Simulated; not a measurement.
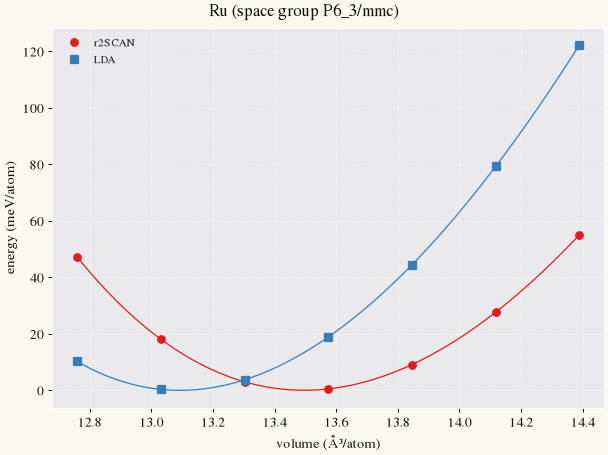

Plotted: energy against volume, with one curve for each functional, for Ru (space group P6_3/mmc).

Computed with an electronic-structure code: all-electron LAPW DFT, no spin polarisation; energies at scaled volumes of the given cell, shape and fractions fixed, counted from the fit's minimum, third-order Birch-Murnaghan fit. All runs: no spin polarisation.

k mesh 11×11×6; occupations Fermi–Dirac; smearing width 0.05 eV; potentials all electron LAPW, scalar relativistic.

Give the values behind the plot as a table.

r2SCAN:
```tsv
volume (Å³/atom)	energy (meV/atom)
12.76	47.10
13.03	18.02
13.30	2.98
13.57	0.47
13.85	9.11
14.12	27.67
14.39	55.02
```

LDA:
```tsv
volume (Å³/atom)	energy (meV/atom)
12.76	10
13.03	0
13.30	4
13.57	19
13.85	44
14.12	79
14.39	122
```

Limits of the calculation: the atomic fractions, and in a volume scan the shape, are frozen while scaling, which makes layered, chain and framework solids too stiff.

Wall times with 2 atoms in the input: LDA equation of state, 1.9 min; r2SCAN equation of state, 2 min. They ran on one thread of AMD EPYC 7R13 (Zen 3). The times give a sense of scale, and aren't a controlled comparison. The hosts were shared, and the program was a development build.
